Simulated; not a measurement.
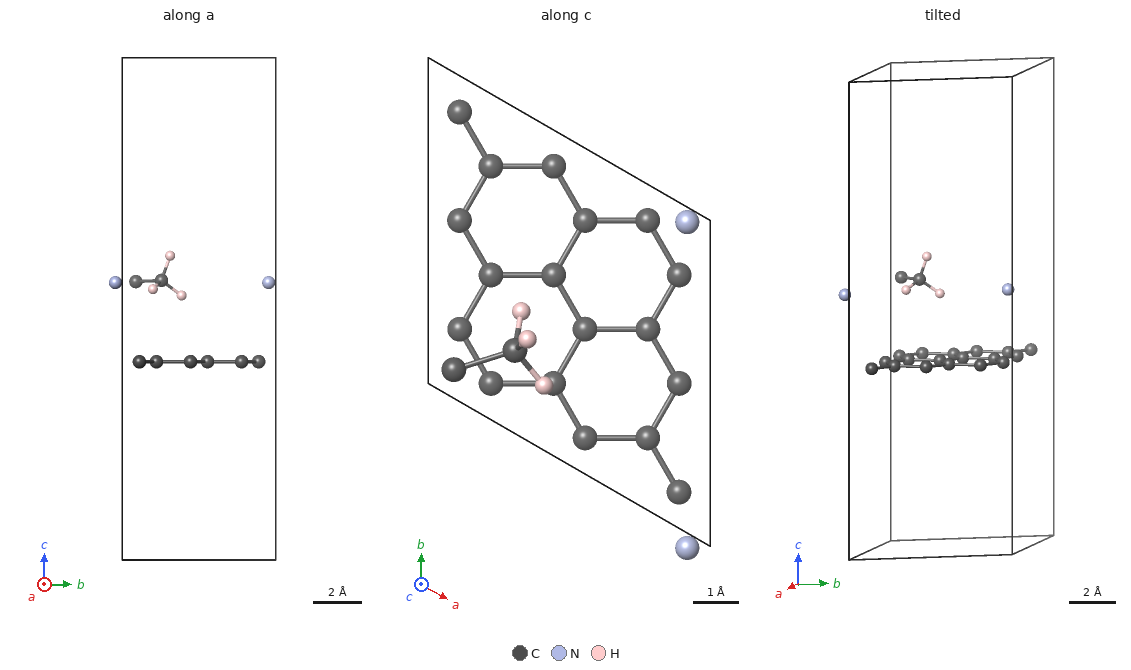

View along the a axis, along the c axis and slightly off an axis, drawn as a ball-and-stick model. The lines enclose the simulation cell; boundary atoms appear with their images.

Description:

Its composition is H3C20N. Cell content: 3 H, 20 C, 1 N, that is 1 formula unit. The N atoms are each bonded to one C at about 1.2 Å. The coordination shell of H holds one C at about 1.1 Å.

The cell started as a structure based on an entry of the Crystallography Open Database, from which, or from its relaxed cell, a slab was cut and an adsorbate added. Earlier steps of the study may have refined or changed the cell and positions. A calculation with the program used it as input.

Run time: the PBE+D3(BJ) single point behind this (24 atoms in its input) needed 25 s of wall time on 2 threads of Arm Neoverse V1, with a peak memory of 1.1 GiB. The host was shared, and the program was a development build.
